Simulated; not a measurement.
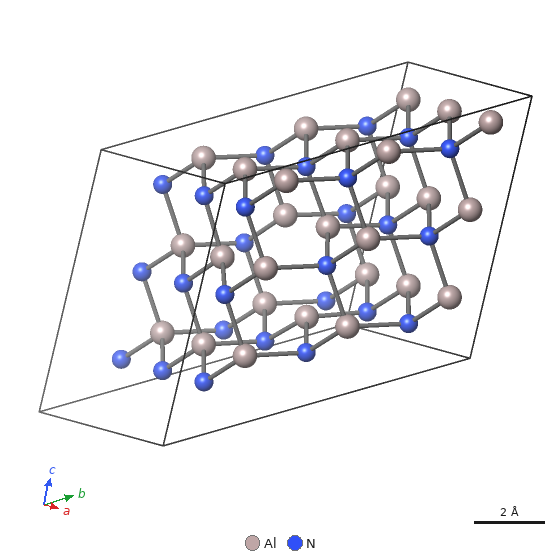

This ball-and-stick model is shown slightly off an axis. The edges of the supercell are marked. The host is AlN, in a cell of 54 sites, and the cell carries a charge of +2.

> Spot the defect.

A nitrogen vacancy. Around the empty site lie four Al at about 2.0 Å.

Computational set-up: DFT PBE, scalar-relativistic, plane waves, PAW, plane waves to 420 eV, k-point mesh 1×1×1, Gaussian smearing of 0.01 eV, collinear spins.

> Is there a net moment in the defective cell?

Yes, a net moment of 1.0 μB per cell in this solution, though bands are partly filled on the k-mesh, so it needn't be a moment of the defect.

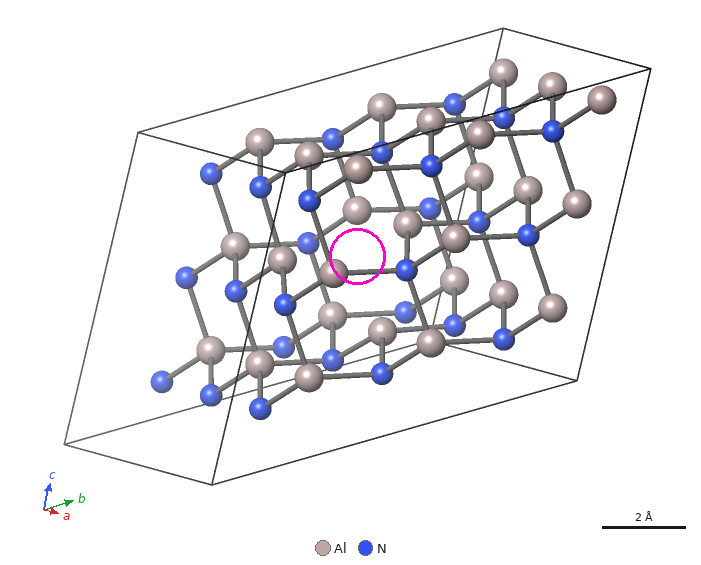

The same cell with a ring at the defect's site.

The atoms were relaxed in the host's cell with the program, DFT PBE, scalar-relativistic, plane waves, PAW.

Cost: the PBE relaxation behind this (53 atoms in its input) needed 13 s on 4 threads of Intel Xeon at 2.6 GHz (Ice Lake), with a peak memory of 0.93 GiB. The machine was shared with other jobs. The program was a development build.
